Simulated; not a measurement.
Cell and atoms:

```xyz
8
Lattice="5.9027 0.0000 0.0000 0.0000 5.9027 0.0000 0.0000 0.0000 5.9027" Properties=species:S:1:pos:R:3 pbc="T T T"
Nd    0.0000    0.0000    0.0000
P     2.9513    0.0000    0.0000
Nd    0.0000    2.9513    2.9513
P     2.9513    2.9513    2.9513
Nd    2.9513    0.0000    2.9513
P     0.0000    0.0000    2.9513
Nd    2.9513    2.9513    0.0000
P     0.0000    2.9513    0.0000
```

### Describe what this structure looks like.

Formula: NdP. It belongs to space group Fm-3m (No. 225) and has a face-centred cubic lattice. It belongs to the family called rock salt (NaCl type). Content of the cell: 4 Nd, 4 P (Z = 4). Nd bonds to six P in an octahedral arrangement at 2.95 Å. The P atoms are each bonded to six Nd in an octahedral arrangement at 2.95 Å. The bonds build a three-dimensional framework.

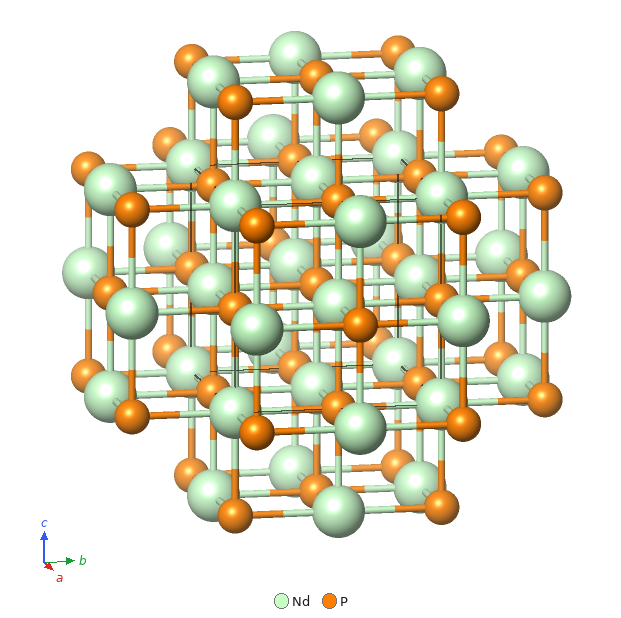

The crystal in a ball-and-stick representation, seen slightly off an axis. The frame is the conventional unit cell; atoms at its boundary are shown with their periodic copies. Neighbours across the faces are drawn wherever a bond reaches them. Colours: neodymium light green, phosphorus orange.

Origin of the cell: a structure as deposited in the Crystallography Open Database. The cell was then strained or its atoms displaced on purpose. It went into a calculation with the program.

Run time: the run behind this (2 atoms in its input) took 2.5 min on one thread (processor not recorded). The program was a development build.
